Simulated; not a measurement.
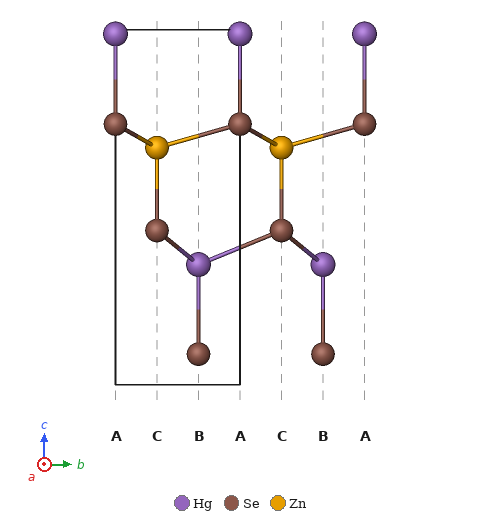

The picture looks along a close-packed row of the hexagonal mesh; c points upwards. The dashed lines mark the three columns A (0, 0), B (1/3, 2/3) and C (2/3, 1/3). The sequence starts with the first layer at or above the cell's origin.

ZnHg₂Se₃: the end point of a relaxation with the program, DFT PBE, scalar-relativistic, plane waves, PAW.

Read off the stacking sequence over one period.

Answer. Se(B) – Hg(B) – Se(C) – Zn(C) – Se(A) – Hg(A) (six layers in 10.59 Å).

How are the Se layers alone stacked?

Answer. Se layers alone: BCA, the cubic close-packed type.

Which positions between or in the Se layers do the other atoms fill?

Answer. Hg: two tetrahedral sites; Zn: one tetrahedral site in each hexagonal cell.

Heights of the layers:

```
layer  atoms (column)  height (Å)  to next (Å)
    1           Se(B)        0.91         2.68
    2           Hg(B)        3.59         1.02
    3           Se(C)        4.60         2.48
    4           Zn(C)        7.08         0.70
    5           Se(A)        7.78         2.69
    6           Hg(A)       10.47         1.03
```

The PBE cell relaxation behind this (6 atoms in its input) took 98 s (wall time) on 2 threads of Intel Xeon 6975P-C (Granite Rapids), with a peak memory of 0.82 GiB. Launch command: `dft run input.yaml --threads 2 --pin off --max-ram 5120MiB --backend cpu --events-out ev --progress --plain --runs-dir out`. The host was shared with other jobs. The program was a development build.
